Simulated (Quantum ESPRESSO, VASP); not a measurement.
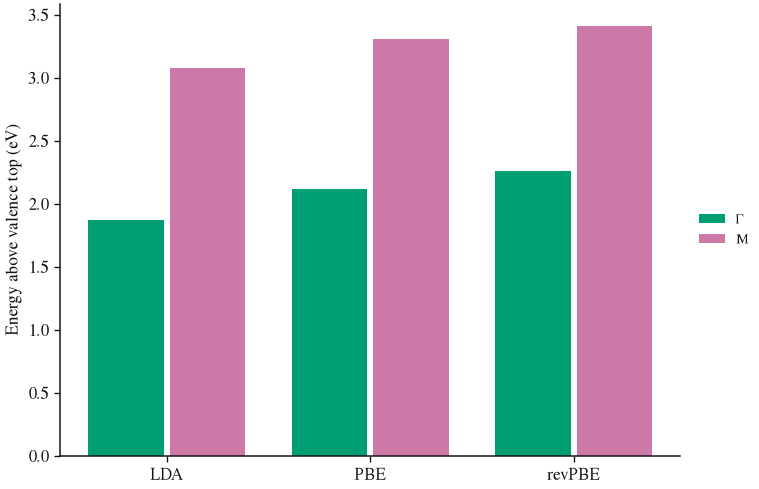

Lowest conduction level at each named k point, counted from the valence-band top at Γ, by several methods on one cell of ZnS, space group P6_3mc, 8 atoms in the cell; a = 3.823 Å, c = 12.520 Å (hexagonal axes). All runs are without spin-orbit coupling and carry no moments.

| method | program | Γ (eV) | M (eV) |
| --- | --- | --- | --- |
| LDA | Quantum ESPRESSO | 1.87 | 3.08 |
| PBE | Quantum ESPRESSO | 2.12 | 3.31 |
| revPBE | VASP | 2.26 | 3.41 |

> One method is left out: r2SCAN. Predict its row. It was run as: r2SCAN, SG15 PBE 1.2, 8×8×3 k mesh, 952 eV cutoff, Fermi-Dirac smearing of 0.05 eV (Quantum ESPRESSO).

A meta-GGA of this kind opens the gap over the LDA and GGA values shown, the highest of which is 2.26 eV (revPBE) at Γ. r2SCAN gives 2.64 eV at Γ and 3.79 eV at M, which is +0.52 eV from PBE at Γ.

> Does r2SCAN shift these levels rigidly from PBE?

The shifts are +0.52 eV at Γ and +0.48 eV at M: a spread of 0.04 eV on a mean of 0.50 eV, so one shift describes them well.

> How do the methods rank at Γ?

From low to high: LDA 1.87, PBE 2.12, revPBE 2.26, r2SCAN 2.64 eV.

Settings. LDA: GBRV 1.5 LDA, 8×8×3 k mesh, 612 eV cutoff, Fermi-Dirac smearing of 0.05 eV (Quantum ESPRESSO 7.5). PBE: GBRV 1.5 PBE, 8×8×3 k mesh, 612 eV cutoff, Fermi-Dirac smearing of 0.05 eV (Quantum ESPRESSO). revPBE: VASP PAW PBE potentials, release 64 (Zn, S), 8×8×3 k mesh, 520 eV cutoff, Fermi-Dirac smearing of 0.05 eV (VASP).

These are four of the 10 methods that were run on this cell. The runs come from different programs, which adds differences of its own. LDA, GGA and most meta-GGA functionals understate gaps. revPBE: the PAW data sets were made with another functional. r2SCAN: the potentials were made for another functional.

Wall times: PBE single point in Quantum ESPRESSO, 84 s on 2 MPI ranks; LDA band structure in Quantum ESPRESSO, 6.2 min on 2 MPI ranks; r2SCAN band structure in Quantum ESPRESSO, 61 min on 2 MPI ranks. They ran on various AMD EPYC and Arm Neoverse processors. Each time covers all that its run computed. The hosts were shared with other jobs.
